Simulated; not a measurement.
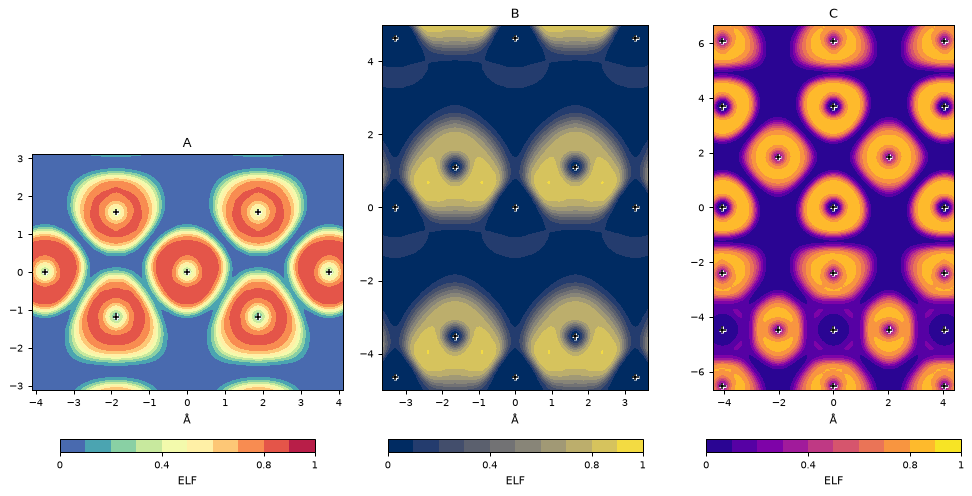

The ELF of 3 systems, each on a plane through atoms (crosses mark nuclei in the plane).

Level of theory: DFT, r2SCAN, plane waves, PAW.

System 1: Sr$_{2}$SnO$_{4}$, the (010) plane of the conventional cell. Space group I4/mmm; started from the measured structure prototype, which need not be the ambient phase.

```
Sr Sn O
1.0
     4.05681    0.00000    0.00000
     0.00000    4.05681    0.00000
     0.00000    0.00000   12.62252
Sr Sn O
4 2 8
Direct
  0.00000 0.00000 0.35368
  0.50000 0.50000 0.85368
  0.50000 0.50000 0.14632
  0.00000 0.00000 0.64632
  0.00000 0.00000 0.00000
  0.50000 0.50000 0.50000
  0.00000 0.00000 0.16332
  0.50000 0.50000 0.66332
  0.50000 0.50000 0.33668
  0.00000 0.00000 0.83668
  0.50000 0.00000 0.00000
  0.00000 0.50000 0.50000
  0.00000 0.50000 0.00000
  0.50000 0.00000 0.50000
```

System 2: YOF, the (010) plane of the conventional cell. Space group P4/nmm; a structure from a database of computed crystals, not necessarily the ambient phase; started from the database structure prototype, which need not be the ambient phase; changed on purpose from its base cell (epitaxial xy strain -2.1%); computed pressure about 5 GPa in this cell.

```cif
data_structure
_symmetry_space_group_name_H-M 'P 1'
_symmetry_Int_Tables_number 1
_cell_length_a 3.7534
_cell_length_b 3.7534
_cell_length_c 5.5107
_cell_angle_alpha 90.000
_cell_angle_beta 90.000
_cell_angle_gamma 90.000
_cell_volume 77.63
loop_
_atom_site_label
_atom_site_type_symbol
_atom_site_fract_x
_atom_site_fract_y
_atom_site_fract_z
_atom_site_occupancy
Y1 Y 0.50000 0.00000 0.71312 1
Y2 Y 0.00000 0.50000 0.28688 1
O1 O 0.00000 0.00000 0.50000 1
O2 O 0.50000 0.50000 0.50000 1
F1 F 0.50000 0.50000 0.00000 1
F2 F 0.00000 0.00000 0.00000 1
```

System 3: AlGaN$_{2}$, the (100) plane of the conventional cell. Space group P-4m2; a structure from a database of computed crystals, not necessarily the ambient phase; started from the database structure prototype, which need not be the ambient phase; changed on purpose from its base cell (hydrostatic strain +4.9%); computed pressure about −22 GPa in this cell.

```
CELL_PARAMETERS angstrom
3.29100 0.00000 0.00000
0.00000 3.29100 0.00000
0.00000 0.00000 4.63767
ATOMIC_POSITIONS crystal
Al 0.50000 0.50000 0.50000
Ga 0.00000 0.00000 0.00000
N 0.50000 0.00000 0.73892
N 0.00000 0.50000 0.26108
```

Q: Which map belongs to which system?

A: Panel A is system 2, YOF: the plane holds Y, O and F. Y–O (2.21 Å): the ELF peaks at about 0.85 in the valence shell of O, 0.6 Å from its nucleus, and drops to about 0.15 between the two atoms: a closed-shell, largely ionic contact. Panel B is system 3, AlGaN$_{2}$: the plane holds Al and N. Al–N (1.98 Å): the ELF peaks at about 0.90 between the atoms, as expected for a shared but strongly polarised pair. Panel C is system 1, Sr$_{2}$SnO$_{4}$: the plane holds Sr, Sn and O. Sn–O (2.03 Å): the ELF peaks at about 0.80 in the valence shell of O, 0.6 Å from its nucleus, and is about 0.20 at the midpoint (no localised pair shows between them).

Time and hardware: 3 timed runs behind this (r2SCAN single point; inputs of 4 to 7 atoms) took 4.2 to 11 s of wall time each, on 4 threads of Arm Neoverse V1 or Arm Neoverse V2. Launch command of the longest: `dft run input.yaml --threads 4 --pin off --max-ram 7372MiB --backend cpu --events-out ev --progress --plain --runs-dir out`. The hosts were shared, so the times are rough. The program was a development build.
